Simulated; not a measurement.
System: HgSe, space group F-43m (No. 216).

The given structure:
```
Hg Se
1.0
     0.00000    3.10074    3.10074
     3.10074    0.00000    3.10074
     3.10074    3.10074    0.00000
Hg Se
1 1
Direct
  0.00000 0.00000 0.00000
  0.75000 0.75000 0.75000
```

One of the inputs:
```
crystal:
  lattice:
    - [0.0, 3.1007366838, 3.1007366838]
    - [3.1007366838, 0.0, 3.1007366838]
    - [3.1007366838, 3.1007366838, 0.0]
  atoms:
    - { symbol: Hg, position: [0.0, 0.0, 0.0] }
    - { symbol: Se, position: [0.75, 0.75, 0.75] }
basis:
  ecutwfc: 420
  ecutrho_ratio: 4
kpoints:
  mp_grid: { grid: [6, 6, 6] }
hamiltonian:
  xc: blyp
  dispersion: d3bj
scf:
  occupations: { method: gaussian, width: 0.05 }
output:
  forces: true
  stress: true
  eigenvalues: true
```

Run as:
```bash
dft run input.yaml --threads 4 --pin off --max-ram 8192MiB --backend cpu --events-out ev --progress --plain --runs-dir out
```

Computed with an electronic-structure code: plane-wave density functional theory, PAW datasets, Gaussian smearing 0.05 eV: equation of state, the given zero-pressure cell scaled in volume with shape and atoms relaxed. Level: BLYP with D3(BJ), no spin polarisation. The state reached is without moments.

exact exchange fraction 0; fraction rule fixed; exchange screening 0 1/Å; wave cutoff 420 eV; k mesh 6×6×6.

V(given) is 29.81 Å³/atom.

Predict the energy above the given cell against V/V(given). The V/V(given) takes the values 0.96, 0.98, 1.00, 1.02, 1.04.

The energy above the given cell is 7.74 meV/atom at V/V(given) 0.96 and 6.23 meV/atom at 1.04; the lowest computed point is at V/V(given) 1.00 (0.00 meV/atom), and no other minimum shows. The bulk modulus is 46.6 GPa. The bulk modulus pressure slope is 5.14. The gap on the k mesh is 0 eV.

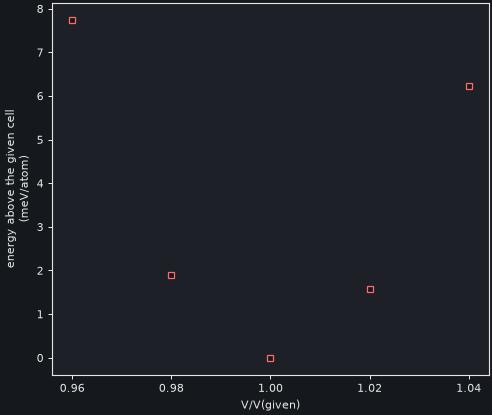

Keep in mind: no spin-orbit coupling, which matters for these elements.

Timing: 5 of the runs behind this (inputs of 2 atoms) took 0.74 to 0.81 s of wall time each (median 0.74 s), on 4 threads of Arm Neoverse V1. The hosts were shared, and the program was a development build.
